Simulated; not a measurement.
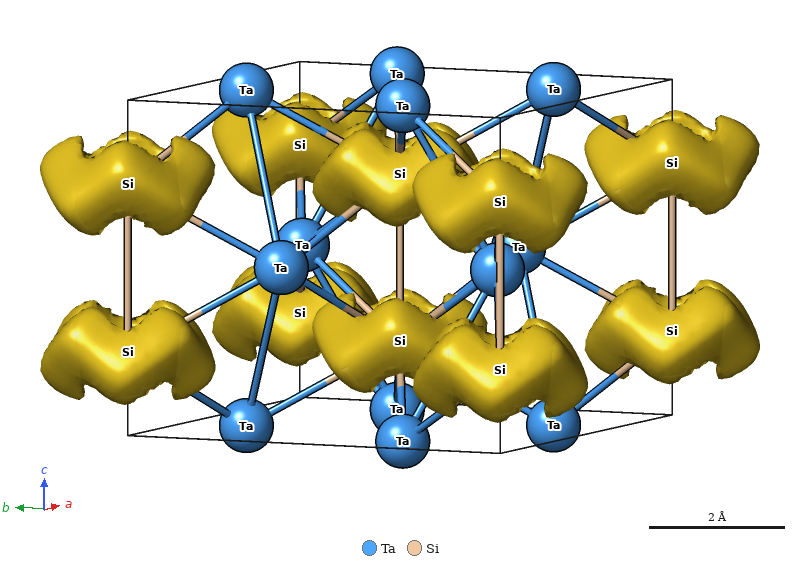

*Ta$_{2}$Si. Isosurface of the ELF at 0.65 (yellow), seen at an oblique angle. Core shells and regions of very low density are left out. Sticks mark near contacts.*

Space group I4/mcm; a cell that goes back to a database of computed crystals (as listed there, or changed since), not necessarily the ambient phase.

Method: DFT LDA, scalar-relativistic, plane waves, PAW.

Core electrons are frozen (PAW), and the valence fields are smoothed inside the atomic spheres.

Input

```
crystal:
  lattice:
    - [-3.0463566574, 3.0463566574, 2.504751879]
    - [3.0463566574, -3.0463566574, 2.504751879]
    - [3.0463566574, 3.0463566574, -2.504751879]
  atoms:
    - { symbol: Ta, position: [0.6629488272, 0.8370511728, 0.5] }
    - { symbol: Ta, position: [0.8370511728, 0.3370511728, 0.1741023456] }
    - { symbol: Ta, position: [0.3370511728, 0.1629488272, 0.5] }
    - { symbol: Ta, position: [0.1629488272, 0.6629488272, 0.8258976544] }
    - { symbol: Si, position: [0.25, 0.25, 0.0] }
    - { symbol: Si, position: [0.75, 0.75, 0.0] }
basis:
  ecutwfc: 420
kpoints:
  mp_grid: { grid: [10, 10, 10] }
hamiltonian:
  xc: lda
scf:
  occupations: { method: gaussian, width: 0.15 }
output:
  forces: true
  stress: true
  eigenvalues: true
  write_density: true
  write_potential: true
  elf: true
  volumetric_format: npy
```

Launched as:

```sh
dft run input.yaml --threads 2 --pin off --max-ram 5120MiB --backend cpu --events-out ev --progress --plain --runs-dir out
```

Below, planes, directions and counts refer to the conventional cell (a = 6.09 Å, b = 6.09 Å, c = 5.01 Å, α = 90.00°, β = 90.00°, γ = 90.00°).

Question: Where are the electrons localised?

Answer: The ELF exceeds this value in four regions wrapped around Si (the valence shell of each), counted in one cell of 12 atoms. Any copies at cell faces, edges or corners count once.

Values along some short contacts:
Si–Si (2.50 Å): the ELF peaks at about 0.65 between the atoms. Ta–Si (2.60 Å): the ELF peaks at about 0.65 in the valence shell of Si, 0.9 Å from its nucleus, and is about 0.30 at the midpoint.

Question: Does the calculation give a band gap?

Answer: It is gapless in this calculation (a metal or semimetal).

Run time: the LDA single point behind this (6 atoms in its input) took 41 s of wall time on 2 threads of AMD EPYC (Zen 3), with a peak memory of 0.54 GiB. The host was shared with other jobs. The program was a development build.
